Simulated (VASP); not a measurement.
CdTe (space group P6_3mc, No. 186): a cell listed in the Materials Project, as set up for an electronic-structure calculation.

```
CELL_PARAMETERS angstrom
4.63327 0.00000 0.00000
-2.31663 4.01253 0.00000
0.00000 0.00000 7.60243
ATOMIC_POSITIONS crystal
Te 0.66667 0.33333 0.87464
Te 0.33333 0.66667 0.37464
Cd 0.66667 0.33333 0.50036
Cd 0.33333 0.66667 0.00036
```

Describe the stacking along c, with columns A (0, 0), B (1/3, 2/3), C (2/3, 1/3) of the hexagonal mesh.

Cd(B) – Te(B) – Cd(C) – Te(C) (four layers in 7.60 Å).

Te layers alone: BC, the hexagonal close-packed type.

Cd: two tetrahedral sites in each hexagonal cell.

Polytype symbol 2H, the symbol of a tetrahedral polytype (number of double layers in the repeat and lattice).

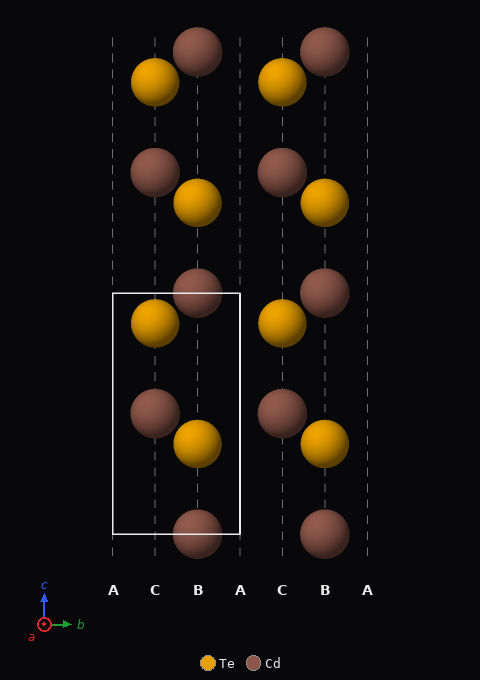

Projection along an edge of the hexagonal mesh, stacking direction c upwards. The dashed lines mark the three columns A (0, 0), B (1/3, 2/3) and C (2/3, 1/3). The sequence starts with the first layer at or above the cell's origin.

Time and hardware: the PBEsol single point behind this (4 atoms in its input) took 88 s on one MPI rank of Intel Xeon Platinum 8259CL (Skylake/Cascade Lake). Command: `mpirun -np 1 vasp_std > vasp.out`. The host was shared with other jobs.
